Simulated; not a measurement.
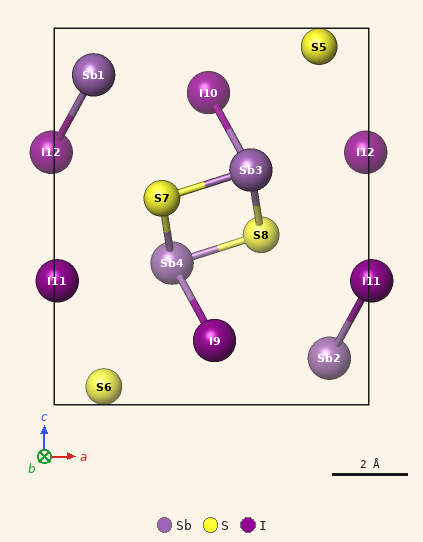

Fig. 1: The structure as given in the input (ball-and-stick view of the cell of the calculation, along the b axis; atoms are numbered from 1 in the order of the input). Near neighbours in the crystal (not all of them lie inside the picture): Sb has 2 I at 3.12 Å and 3 S at 2.51 to 2.69 Å; S has 3 Sb at 2.51 to 2.69 Å; I has 2 Sb at 3.12 Å.

**SbSI: geometry relaxation (part 1 of 2)**

- system: SbSI (Pnma, 12 atoms in the cell)
- method: DFT PBEsol, scalar-relativistic, plane waves, PAW, no spin polarisation

The structure derives from an entry of the Crystallography Open Database. Figures and captions count atoms from 1; the log counts them from 0 in places.

**Input file**
```yaml
crystal:
  lattice:
    - [8.4427899202, 0.0, 0.0]
    - [0.0, 4.0590058079, 0.0]
    - [0.0, 0.0, 10.106669852]
  atoms:
    - { symbol: Sb, position: [0.1252501106, 0.25, 0.8763573966] }
    - { symbol: Sb, position: [0.8747498894, 0.75, 0.1236426034] }
    - { symbol: Sb, position: [0.6252501106, 0.25, 0.6236426034] }
    - { symbol: Sb, position: [0.3747498894, 0.75, 0.3763573966] }
    - { symbol: S, position: [0.8422700669, 0.25, 0.9516148236] }
    - { symbol: S, position: [0.1577299331, 0.75, 0.0483851764] }
    - { symbol: S, position: [0.3422700669, 0.25, 0.5483851764] }
    - { symbol: S, position: [0.6577299331, 0.75, 0.4516148236] }
    - { symbol: I, position: [0.5095359662, 0.25, 0.1706832423] }
    - { symbol: I, position: [0.4904640338, 0.75, 0.8293167577] }
    - { symbol: I, position: [0.0095359662, 0.25, 0.3293167577] }
    - { symbol: I, position: [0.9904640338, 0.75, 0.6706832423] }
basis:
  ecutwfc: 420
kpoints:
  mp_grid: { grid: [4, 8, 4] }
hamiltonian:
  xc: pbesol
scf:
  occupations: { method: gaussian, width: 0.02 }
output:
  forces: true
  stress: true
  eigenvalues: true
relax:
  adjacent_minimum: "off"
  f_tol: 0.005
  max_steps: 50
  cell: { stress_tol: 0.05 }
```

Machine: 8 threads of Arm Neoverse N1, 98 GiB of memory available, shared host.

Command:
```bash
dft run input.yaml --threads 8 --pin off --max-ram 22528MiB --backend cpu --events-out ev --progress --plain --runs-dir out
```

**What the program printed**
```
Engine: dft, aarch64-unknown-linux-gnu
Pseudopotentials: kind: paw
Pseudopotential: Sb, paw, valence charge 15, recommended cutoff 420 eV (normal), Sb.paw
Pseudopotential: S, paw, valence charge 6, recommended cutoff 420 eV (normal), S.paw
Pseudopotential: I, paw, valence charge 17, recommended cutoff 420 eV (normal), I.paw
Functional definition: PBEsol
  exchange = pbesol_x
  correlation = pbesol_c
Crystal: 12 atoms, lattice volume = 346.349 Å³
Basis set: ecut = 420 eV, 6765 PW (Γ), exchange–correlation on 120×60×144 points (8 copies of the dense FFT grid, shifted against one another)
Bands: 92, of which v1, the nominal top of the filled ones, is band 76 counted from 1 (75 counted from 0)
Symmetry: 8 space group operations
Space group: Pnma (ITA 62), of the structure as read, at distance tolerance 7.0e-5 Å
k-points: 45 of 128
Non-local potential: Sb, projectors of the file, l = 0: 2, l = 1: 2, l = 2: 2, l = 3: 2
Non-local potential: S, projectors of the file, l = 0: 2, l = 1: 2, l = 2: 2
Non-local potential: I, projectors of the file, l = 0: 2, l = 1: 2, l = 2: 2, l = 3: 2
PAW form: soft (Blöchl's): semilocal exchange-correlation on the pseudo side does not see the compensation charge
PAW frozen core: Sb, regenerated for the run's functional, and the local potential with it (the file was generated under x = pbe(κ = 0.804, μ = 0.2195149727645171), c = pbe(β = 0.06672455060314922))
PAW frozen core: S, regenerated for the run's functional, and the local potential with it (the file was generated under x = pbe(κ = 0.804, μ = 0.2195149727645171), c = pbe(β = 0.06672455060314922))
PAW frozen core: I, regenerated for the run's functional, and the local potential with it (the file was generated under x = pbe(κ = 0.804, μ = 0.2195149727645171), c = pbe(β = 0.06672455060314922))
PAW one-centre angular grid: Sb, 590 points (default); XC on 64 Gauss nodes
PAW one-centre angular grid: S, 110 points (default); XC on 64 Gauss nodes
PAW one-centre angular grid: I, 590 points (default); XC on 64 Gauss nodes
Initial density: superposition of atomic densities (neutral atoms: chi_scale 0, normalization atom), corrected by the library's trained network
Initial wavefunctions: pseudopotential atomic-orbital guess
Functional: x = pbesol(κ = 0.804, μ = 0.12345679012345678), c = pbesol(β = 0.046)
SCF iter   1: F=—  HF=-58905.172412 eV  |F-HF|=—  |Δ(HF+E_count)|=         —  Δρ=3.89e-3  dr2=8.61e-2  ethr=1.77e-3  ⟨swp⟩=7.1  Hψ=16961  notcnv=0  defer=102
preconditioner: auto → Resta (q_TF=auto, 2.378 Å⁻¹)  ε∞=4.6  [insulator: Δε(μ)=1.490 eV  Ē_g=8.950 eV  σ=0.020 eV  W_gap=1.00  n_scr=78 (ndim 8)  ℏωp=16.9 eV  f_vac=0.001  D(μ)=0.00/eV (n_scr^D=0)  ε∞_Penn≈4.6]
SCF iter   2: F=—  HF=-58905.151774 eV  |F-HF|=—  |Δ(HF+E_count)|=   2.06e-2  Δρ=2.11e-3  dr2=2.38e-2  ethr=5.67e-5  ⟨swp⟩=2.0  Hψ=7598  notcnv=0  defer=390
SCF iter   3: F=—  HF=-58905.147419 eV  |F-HF|=—  |Δ(HF+E_count)|=   4.35e-3  Δρ=4.18e-4  dr2=9.32e-4  ethr=1.57e-5  ⟨swp⟩=2.2  Hψ=6217  notcnv=0  defer=391
SCF iter   4: F=—  HF=-58905.147220 eV  |F-HF|=—  |Δ(HF+E_count)|=   1.99e-4  Δρ=1.65e-4  dr2=1.44e-4  ethr=6.13e-7  ⟨swp⟩=2.3  Hψ=5937  notcnv=0  defer=391
SCF iter   5: F=—  HF=-58905.147216 eV  |F-HF|=—  |Δ(HF+E_count)|=   4.51e-6  Δρ=2.60e-5  dr2=2.61e-6  ethr=9.46e-8  ⟨swp⟩=3.0  Hψ=7166  notcnv=0  defer=391
SCF iter   6: F=—  HF=-58905.147139 eV  |F-HF|=—  |Δ(HF+E_count)|=   7.70e-5  Δρ=8.26e-6  dr2=2.96e-7  ethr=1.72e-9  ⟨swp⟩=2.6  Hψ=6768  notcnv=0  defer=391
SCF iter   7: F=-58905.147139 eV  HF=-58905.147139 eV  |F-HF|=1.48e-8  |Δ(HF+E_count)|=   5.62e-8  Δρ=2.88e-6  dr2=3.51e-8  ethr=6.58e-11  ⟨swp⟩=13.1  Hψ=21234  notcnv=0
SCF 1 converged in 7 iterations: F = -58905.147139 eV  dr2 = 3.51e-8
  greatest PAW one-centre occupation: 0.999 electrons in one spin orbital (limit 2), on the I atom at site 11 (counted from 0), in its partial waves of l = 2
relax step   1: F+E_penalty+E_count = -58905.14713871 eV  Δ(F+E_penalty+E_count) = +0.000e0 eV  max|allowed force component| = 1.017e-1 eV/Å  Δτ_max = 0.0000 Å  P = -0.519 GPa  Ω = 346.349 Å³  (7 SCF iters, dr2 threshold 1.00e-7 eV, accepted)
Crystal: 12 atoms, lattice volume = 344.020 Å³
Basis set: ecut = 420 eV, 6717 PW (Γ), exchange–correlation on 120×60×144 points (8 copies of the dense FFT grid, shifted against one another)
Initial density: handed on by an earlier stage of this run
Initial wavefunctions: those handed on with the density
iter 1 solved again at ethr=4.19e-6 eV; its pass at ethr=3.10e-3 eV (dr2=6.37e-3 eV) is discarded
SCF iter   1: F=—  HF=-58905.153480 eV  |F-HF|=—  |Δ(HF+E_count)|=         —  Δρ=1.46e-3  dr2=6.47e-3  ethr=4.19e-6  ⟨swp⟩=4.0  Hψ=20589  notcnv=0
preconditioner: auto → Resta (q_TF=auto, 2.381 Å⁻¹)  ε∞=4.5  [insulator: Δε(μ)=1.498 eV  Ē_g=9.046 eV  σ=0.020 eV  W_gap=1.00  n_scr=78 (ndim 8)  ℏωp=17.0 eV  f_vac=0.001  D(μ)=0.00/eV (n_scr^D=0)  ε∞_Penn≈4.5]
SCF iter   2: F=—  HF=-58905.151858 eV  |F-HF|=—  |Δ(HF+E_count)|=   1.62e-3  Δρ=6.89e-4  dr2=1.48e-3  ethr=4.19e-6  ⟨swp⟩=2.2  Hψ=7725  notcnv=0
SCF iter   3: F=—  HF=-58905.151500 eV  |F-HF|=—  |Δ(HF+E_count)|=   3.58e-4  Δρ=1.42e-4  dr2=7.57e-5  ethr=9.72e-7  ⟨swp⟩=3.0  Hψ=7584  notcnv=0
SCF iter   4: F=—  HF=-58905.151445 eV  |F-HF|=—  |Δ(HF+E_count)|=   5.51e-5  Δρ=2.51e-5  dr2=2.48e-6  ethr=4.98e-8  ⟨swp⟩=2.0  Hψ=5363  notcnv=0
iter 5 did not close the SCF: its close was put off for the readings that it lacked (scf_convergence_deferred on its scf_iter line)
SCF iter   5: F=-58905.151445 eV  HF=-58905.151445 eV  |F-HF|=3.25e-8  |Δ(HF+E_count)|=   6.15e-7  Δρ=8.23e-6  dr2=2.03e-7  ethr=1.63e-9  ⟨swp⟩=2.0  Hψ=7560  notcnv=0
SCF iter   6: F=-58905.151445 eV  HF=-58905.151445 eV  |F-HF|=4.42e-9  |Δ(HF+E_count)|=   7.35e-8  Δρ=2.05e-6  dr2=1.52e-8  ethr=1.33e-10  ⟨swp⟩=4.6  Hψ=15900  notcnv=0
SCF 2 converged in 6 iterations: F = -58905.151445 eV  dr2 = 1.52e-8
relax step   2: F+E_penalty+E_count = -58905.15144539 eV  Δ(F+E_penalty+E_count) = -4.307e-3 eV  max|allowed force component| = 1.233e-1 eV/Å  Δτ_max = 0.0264 Å  P = +0.443 GPa  Ω = 344.020 Å³  energy of the carried Pulay correction = +3.875e-4 eV  (6 SCF iters, dr2 threshold 9.43e-7 eV, accepted)
Crystal: 12 atoms, lattice volume = 345.522 Å³
Basis set: ecut = 420 eV, 6757 PW (Γ), exchange–correlation on 120×60×144 points (8 copies of the dense FFT grid, shifted against one another)
iter 1 solved again at ethr=8.38e-7 eV; its pass at ethr=3.10e-3 eV (dr2=1.27e-3 eV) is discarded
SCF iter   1: F=—  HF=-58905.158656 eV  |F-HF|=—  |Δ(HF+E_count)|=         —  Δρ=5.76e-4  dr2=1.06e-3  ethr=8.38e-7  ⟨swp⟩=3.4  Hψ=17602  notcnv=0
preconditioner: auto → Resta (q_TF=auto, 2.379 Å⁻¹)  ε∞=4.5  [insulator: Δε(μ)=1.521 eV  Ē_g=9.017 eV  σ=0.020 eV  W_gap=1.00  n_scr=78 (ndim 8)  ℏωp=17.0 eV  f_vac=0.001  D(μ)=0.00/eV (n_scr^D=0)  ε∞_Penn≈4.5]
SCF iter   2: F=—  HF=-58905.158421 eV  |F-HF|=—  |Δ(HF+E_count)|=   2.34e-4  Δρ=2.89e-4  dr2=2.87e-4  ethr=6.99e-7  ⟨swp⟩=2.0  Hψ=7470  notcnv=0
SCF iter   3: F=—  HF=-58905.158293 eV  |F-HF|=—  |Δ(HF+E_count)|=   1.29e-4  Δρ=5.80e-5  dr2=1.55e-5  ethr=1.89e-7  ⟨swp⟩=2.8  Hψ=5853  notcnv=0
iter 4 did not close the SCF: its close was put off for the readings that it lacked (scf_convergence_deferred on its scf_iter line)
SCF iter   4: F=-58905.158291 eV  HF=-58905.158291 eV  |F-HF|=8.13e-8  |Δ(HF+E_count)|=   1.56e-6  Δρ=1.37e-5  dr2=7.58e-7  ethr=1.02e-8  ⟨swp⟩=2.1  Hψ=6411  notcnv=0
iter 5 did not close the SCF: its close was put off for the readings that it lacked (scf_convergence_deferred on its scf_iter line)
SCF iter   5: F=-58905.158291 eV  HF=-58905.158291 eV  |F-HF|=4.53e-9  |Δ(HF+E_count)|=   2.42e-7  Δρ=4.32e-6  dr2=7.19e-8  ethr=4.99e-10  ⟨swp⟩=2.0  Hψ=6633  notcnv=0
SCF iter   6: F=-58905.158291 eV  HF=-58905.158291 eV  |F-HF|=9.31e-10  |Δ(HF+E_count)|=   2.25e-8  Δρ=1.25e-6  dr2=5.54e-9  ethr=4.73e-11  ⟨swp⟩=3.6  Hψ=14144  notcnv=0
SCF 3 converged in 6 iterations: F = -58905.158291 eV  dr2 = 5.54e-9
relax step   3: F+E_penalty+E_count = -58905.15829142 eV  Δ(F+E_penalty+E_count) = -6.846e-3 eV  max|allowed force component| = 2.005e-2 eV/Å  Δτ_max = 0.0105 Å  P = +0.046 GPa  Ω = 345.522 Å³  energy of the carried Pulay correction = +1.374e-4 eV  (6 SCF iters, dr2 threshold 9.50e-7 eV, accepted)
Crystal: 12 atoms, lattice volume = 346.329 Å³
iter 1 solved again at ethr=7.86e-7 eV; its pass at ethr=3.10e-3 eV (dr2=1.20e-3 eV) is discarded
SCF iter   1: F=—  HF=-58905.159942 eV  |F-HF|=—  |Δ(HF+E_count)|=         —  Δρ=6.42e-4  dr2=1.21e-3  ethr=7.86e-7  ⟨swp⟩=3.0  Hψ=17514  notcnv=0
preconditioner: auto → Resta (q_TF=auto, 2.378 Å⁻¹)  ε∞=4.5  [insulator: Δε(μ)=1.519 eV  Ē_g=9.010 eV  σ=0.020 eV  W_gap=1.00  n_scr=78 (ndim 8)  ℏωp=16.9 eV  f_vac=0.001  D(μ)=0.00/eV (n_scr^D=0)  ε∞_Penn≈4.5]
SCF iter   2: F=—  HF=-58905.159595 eV  |F-HF|=—  |Δ(HF+E_count)|=   3.47e-4  Δρ=2.49e-4  dr2=1.65e-4  ethr=7.86e-7  ⟨swp⟩=2.0  Hψ=7526  notcnv=0
SCF iter   3: F=—  HF=-58905.159562 eV  |F-HF|=—  |Δ(HF+E_count)|=   3.23e-5  Δρ=7.33e-5  dr2=1.03e-5  ethr=1.08e-7  ⟨swp⟩=2.0  Hψ=7560  notcnv=0
SCF iter   4: F=—  HF=-58905.159510 eV  |F-HF|=—  |Δ(HF+E_count)|=   5.30e-5  Δρ=1.11e-5  dr2=4.36e-7  ethr=6.78e-9  ⟨swp⟩=2.0  Hψ=7178  notcnv=0
SCF iter   5: F=—  HF=-58905.159510 eV  |F-HF|=—  |Δ(HF+E_count)|=   7.99e-9  Δρ=3.08e-6  dr2=3.50e-8  ethr=2.87e-10  ⟨swp⟩=2.0  Hψ=6660  notcnv=0
SCF iter   6: F=-58905.159510 eV  HF=-58905.159510 eV  |F-HF|=1.06e-9  |Δ(HF+E_count)|=   9.80e-9  Δρ=1.37e-6  dr2=5.72e-9  ethr=1.65e-11  ⟨swp⟩=6.1  Hψ=16159  notcnv=0
SCF 4 converged in 6 iterations: F = -58905.159510 eV  dr2 = 5.72e-9
relax step   4: F+E_penalty+E_count = -58905.15950953 eV  Δ(F+E_penalty+E_count) = -1.218e-3 eV  max|allowed force component| = 2.036e-2 eV/Å  Δτ_max = 0.0147 Å  P = -0.024 GPa  Ω = 346.329 Å³  energy of the carried Pulay correction = +3.342e-6 eV  (6 SCF iters, dr2 threshold 2.51e-8 eV, accepted)
Crystal: 12 atoms, lattice volume = 347.677 Å³
Basis set: ecut = 420 eV, 6783 PW (Γ), exchange–correlation on 120×60×144 points (8 copies of the dense FFT grid, shifted against one another)
iter 1 solved again at ethr=2.72e-6 eV; its pass at ethr=3.10e-3 eV (dr2=4.13e-3 eV) is discarded
SCF iter   1: F=—  HF=-58905.161908 eV  |F-HF|=—  |Δ(HF+E_count)|=         —  Δρ=1.23e-3  dr2=4.14e-3  ethr=2.72e-6  ⟨swp⟩=3.8  Hψ=18112  notcnv=0
preconditioner: auto → Resta (q_TF=auto, 2.377 Å⁻¹)  ε∞=4.5  [insulator: Δε(μ)=1.524 eV  Ē_g=9.008 eV  σ=0.020 eV  W_gap=1.00  n_scr=82 (ndim 8)  ℏωp=16.9 eV  f_vac=0.003  D(μ)=0.00/eV (n_scr^D=0)  ε∞_Penn≈4.5]
SCF iter   2: F=—  HF=-58905.160772 eV  |F-HF|=—  |Δ(HF+E_count)|=   1.14e-3  Δρ=5.09e-4  dr2=5.88e-4  ethr=2.72e-6  ⟨swp⟩=2.1  Hψ=7554  notcnv=0
SCF iter   3: F=—  HF=-58905.160682 eV  |F-HF|=—  |Δ(HF+E_count)|=   9.02e-5  Δρ=1.43e-4  dr2=3.76e-5  ethr=3.87e-7  ⟨swp⟩=2.0  Hψ=7560  notcnv=0
SCF iter   4: F=—  HF=-58905.160590 eV  |F-HF|=—  |Δ(HF+E_count)|=   9.20e-5  Δρ=2.06e-5  dr2=1.58e-6  ethr=2.47e-8  ⟨swp⟩=3.0  Hψ=8125  notcnv=0
SCF iter   5: F=—  HF=-58905.160684 eV  |F-HF|=—  |Δ(HF+E_count)|=   9.42e-5  Δρ=5.68e-6  dr2=1.15e-7  ethr=1.04e-9  ⟨swp⟩=2.0  Hψ=6659  notcnv=0
SCF iter   6: F=-58905.160684 eV  HF=-58905.160684 eV  |F-HF|=9.31e-10  |Δ(HF+E_count)|=   4.16e-8  Δρ=2.60e-6  dr2=1.92e-8  ethr=1.70e-11  ⟨swp⟩=6.2  Hψ=16467  notcnv=0
SCF 5 converged in 6 iterations: F = -58905.160684 eV  dr2 = 1.92e-8
  greatest PAW one-centre occupation: 0.999 electrons in one spin orbital (limit 2), on the I atom at site 9 (counted from 0), in its partial waves of l = 2
relax step   5: F+E_penalty+E_count = -58905.16068379 eV  Δ(F+E_penalty+E_count) = -1.174e-3 eV  max|allowed force component| = 1.965e-2 eV/Å  Δτ_max = 0.0248 Å  P = -0.045 GPa  Ω = 347.677 Å³  energy of the carried Pulay correction = -2.199e-4 eV  (6 SCF iters, dr2 threshold 2.59e-8 eV, accepted)
Crystal: 12 atoms, lattice volume = 347.734 Å³
Basis set: ecut = 420 eV, 6791 PW (Γ), exchange–correlation on 120×60×144 points (8 copies of the dense FFT grid, shifted against one another)
iter 1 solved again at ethr=2.42e-7 eV; its pass at ethr=3.10e-3 eV (dr2=3.67e-4 eV) is discarded
SCF iter   1: F=—  HF=-58905.160962 eV  |F-HF|=—  |Δ(HF+E_count)|=         —  Δρ=4.02e-4  dr2=3.69e-4  ethr=2.42e-7  ⟨swp⟩=4.3  Hψ=19621  notcnv=0
preconditioner: auto → Resta (q_TF=auto, 2.377 Å⁻¹)  ε∞=4.5  [insulator: Δε(μ)=1.519 eV  Ē_g=9.009 eV  σ=0.020 eV  W_gap=1.00  n_scr=82 (ndim 8)  ℏωp=16.9 eV  f_vac=0.003  D(μ)=0.00/eV (n_scr^D=0)  ε∞_Penn≈4.5]
SCF iter   2: F=—  HF=-58905.160877 eV  |F-HF|=—  |Δ(HF+E_count)|=   8.49e-5  Δρ=1.88e-4  dr2=6.81e-5  ethr=2.42e-7  ⟨swp⟩=2.0  Hψ=7560  notcnv=0
SCF iter   3: F=—  HF=-58905.160788 eV  |F-HF|=—  |Δ(HF+E_count)|=   8.94e-5  Δρ=4.06e-5  dr2=3.11e-6  ethr=4.48e-8  ⟨swp⟩=2.0  Hψ=7560  notcnv=0
SCF iter   4: F=—  HF=-58905.160881 eV  |F-HF|=—  |Δ(HF+E_count)|=   9.35e-5  Δρ=5.27e-6  dr2=9.91e-8  ethr=2.04e-9  ⟨swp⟩=3.0  Hψ=7369  notcnv=0
iter 5 did not close the SCF: its close was put off for the readings that it lacked (scf_convergence_deferred on its scf_iter line)
SCF iter   5: F=-58905.160881 eV  HF=-58905.160881 eV  |F-HF|=8.95e-10  |Δ(HF+E_count)|=   8.75e-9  Δρ=1.26e-6  dr2=4.91e-9  ethr=6.52e-11  ⟨swp⟩=2.0  Hψ=7200  notcnv=0
SCF iter   6: F=-58905.160881 eV  HF=-58905.160881 eV  |F-HF|=2.55e-10  |Δ(HF+E_count)|=   1.75e-9  Δρ=4.09e-7  dr2=5.94e-10  ethr=3.23e-12  ⟨swp⟩=4.9  Hψ=17504  notcnv=0
SCF 6 converged in 6 iterations: F = -58905.160881 eV  dr2 = 5.94e-10
relax step   6: F+E_penalty+E_count = -58905.16088115 eV  Δ(F+E_penalty+E_count) = -1.974e-4 eV  max|allowed force component| = 6.619e-3 eV/Å  Δτ_max = 0.0070 Å  P = -0.010 GPa  Ω = 347.734 Å³  energy of the carried Pulay correction = -2.294e-4 eV  (6 SCF iters, dr2 threshold 2.41e-8 eV, accepted)
Crystal: 12 atoms, lattice volume = 347.848 Å³
iter 1 solved again at ethr=1.73e-8 eV; its pass at ethr=3.10e-3 eV (dr2=2.62e-5 eV) is discarded
SCF iter   1: F=—  HF=-58905.160913 eV  |F-HF|=—  |Δ(HF+E_count)|=         —  Δρ=9.34e-5  dr2=2.87e-5  ethr=1.73e-8  ⟨swp⟩=3.0  Hψ=16442  notcnv=0
preconditioner: auto → Resta (q_TF=auto, 2.377 Å⁻¹)  ε∞=4.5  [insulator: Δε(μ)=1.520 eV  Ē_g=9.011 eV  σ=0.020 eV  W_gap=1.00  n_scr=82 (ndim 8)  ℏωp=16.9 eV  f_vac=0.003  D(μ)=0.00/eV (n_scr^D=0)  ε∞_Penn≈4.5]
SCF iter   2: F=—  HF=-58905.160828 eV  |F-HF|=—  |Δ(HF+E_count)|=   8.50e-5  Δρ=4.37e-5  dr2=4.51e-6  ethr=1.73e-8  ⟨swp⟩=2.0  Hψ=7555  notcnv=0
SCF iter   3: F=—  HF=-58905.160915 eV  |F-HF|=—  |Δ(HF+E_count)|=   8.78e-5  Δρ=1.18e-5  dr2=3.35e-7  ethr=2.96e-9  ⟨swp⟩=3.0  Hψ=7590  notcnv=0
SCF iter   4: F=—  HF=-58905.160915 eV  |F-HF|=—  |Δ(HF+E_count)|=   8.79e-9  Δρ=1.87e-6  dr2=1.46e-8  ethr=2.21e-10  ⟨swp⟩=2.7  Hψ=7041  notcnv=0
iter 5 did not close the SCF: its close was put off for the readings that it lacked (scf_convergence_deferred on its scf_iter line)
SCF iter   5: F=-58905.160915 eV  HF=-58905.160915 eV  |F-HF|=1.46e-11  |Δ(HF+E_count)|=   1.41e-9  Δρ=5.73e-7  dr2=1.24e-9  ethr=9.62e-12  ⟨swp⟩=2.2  Hψ=6484  notcnv=0
SCF iter   6: F=-58905.160915 eV  HF=-58905.160915 eV  |F-HF|=2.91e-11  |Δ(HF+E_count)|=  3.13e-10  Δρ=2.10e-7  dr2=1.51e-10  ethr=1.00e-12  ⟨swp⟩=4.8  Hψ=17576  notcnv=0
SCF 7 converged in 6 iterations: F = -58905.160915 eV  dr2 = 1.51e-10
relax step   7: F+E_penalty+E_count = -58905.16091532 eV  Δ(F+E_penalty+E_count) = -3.418e-5 eV  max|allowed force component| = 3.182e-3 eV/Å  Δτ_max = 0.0021 Å  P = +0.003 GPa  Ω = 347.848 Å³  energy of the carried Pulay correction = -2.481e-4 eV  (6 SCF iters, dr2 threshold 2.74e-9 eV, accepted)
Basis set: ecut = 420 eV, 6791 PW (Γ), exchange–correlation on 120×54×144 points (8 copies of the dense FFT grid, shifted against one another)
Initial wavefunctions: pseudopotential atomic-orbital guess (no wavefunctions were taken with the density)
iter 1 solved again at ethr=5.72e-7 eV; its pass at ethr=3.10e-3 eV (dr2=8.70e-4 eV) is discarded
SCF iter   1: F=—  HF=-58905.160295 eV  |F-HF|=—  |Δ(HF+E_count)|=         —  Δρ=1.79e-4  dr2=2.35e-6  ethr=5.72e-7  ⟨swp⟩=5.1  Hψ=28985  notcnv=0
SCF iter   2: F=—  HF=-58905.160950 eV  |F-HF|=—  |Δ(HF+E_count)|=   6.54e-4  Δρ=9.04e-5  dr2=5.95e-7  ethr=1.54e-9  ⟨swp⟩=2.0  Hψ=5715  notcnv=0
SCF iter   3: F=—  HF=-58905.161149 eV  |F-HF|=—  |Δ(HF+E_count)|=   1.99e-4  Δρ=8.93e-7  dr2=1.14e-9  ethr=3.91e-10  ⟨swp⟩=2.0  Hψ=6302  notcnv=0
iter 4 did not close the SCF: its close was put off for the readings that it lacked (scf_convergence_deferred on its scf_iter line)
SCF iter   4: F=-58905.161149 eV  HF=-58905.161149 eV  |F-HF|=1.60e-10  |Δ(HF+E_count)|=   1.12e-8  Δρ=1.87e-7  dr2=1.11e-10  ethr=1.00e-12  ⟨swp⟩=2.1  Hψ=6962  notcnv=0
iter 5 did not close the SCF: its close was put off for the readings that it lacked (scf_convergence_deferred on its scf_iter line)
SCF iter   5: F=-58905.161149 eV  HF=-58905.161149 eV  |F-HF|=3.64e-11  |Δ(HF+E_count)|=  1.75e-10  Δρ=5.63e-8  dr2=2.02e-11  ethr=1.00e-12  ⟨swp⟩=1.0  Hψ=4140  notcnv=0
iter 6 did not close the SCF: its close was put off for the readings that it lacked (scf_convergence_deferred on its scf_iter line)
SCF iter   6: F=-58905.161149 eV  HF=-58905.161149 eV  |F-HF|=7.28e-12  |Δ(HF+E_count)|=  2.18e-11  Δρ=2.23e-8  dr2=2.65e-12  ethr=1.00e-12  ⟨swp⟩=1.0  Hψ=4140  notcnv=0
iter 7 did not close the SCF: its close was put off for the readings that it lacked (scf_convergence_deferred on its scf_iter line)
SCF iter   7: F=-58905.161149 eV  HF=-58905.161149 eV  |F-HF|=2.91e-11  |Δ(HF+E_count)|=  1.46e-11  Δρ=7.83e-9  dr2=2.82e-13  ethr=1.00e-12  ⟨swp⟩=1.0  Hψ=4140  notcnv=0
SCF iter   8: F=-58905.161149 eV  HF=-58905.161149 eV  |F-HF|=2.18e-11  |Δ(HF+E_count)|=    0.00e0  Δρ=2.17e-9  dr2=2.10e-14  ethr=1.00e-12  ⟨swp⟩=3.2  Hψ=11329  notcnv=0
SCF 8 converged in 8 iterations: F = -58905.161149 eV  dr2 = 2.10e-14
relax step   8: F+E_penalty+E_count = -58905.16114879 eV  Δ(F+E_penalty+E_count) = -2.335e-4 eV  max|allowed force component| = 3.162e-3 eV/Å  Δτ_max = 0.0000 Å  P = +0.003 GPa  Ω = 347.848 Å³  stress off target by 9.05e-3 GPa  SCF on the basis re-selected at this cell (its energy is not comparable with the rows above)  (8 SCF iters)
```

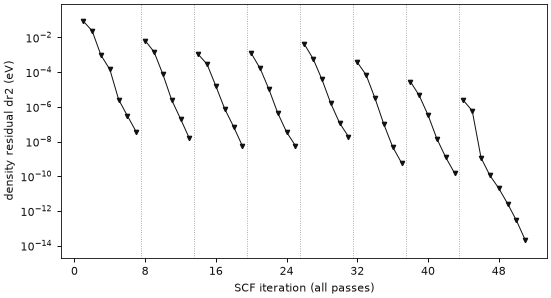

Fig. 2: Convergence of the self-consistent field: density residual dr2 against the SCF iteration. The dotted lines part the SCF passes of the relaxation: geometry steps, rejected trials and re-solves on a re-selected basis. The 8 passes take 6 to 8 iterations each, 51 in all.

Cost: the PBEsol cell relaxation behind this (12 atoms in its input) took 3.2 min of wall time on 8 threads of Arm Neoverse N1. The machine was shared, so the time is rough. The program was a development build.
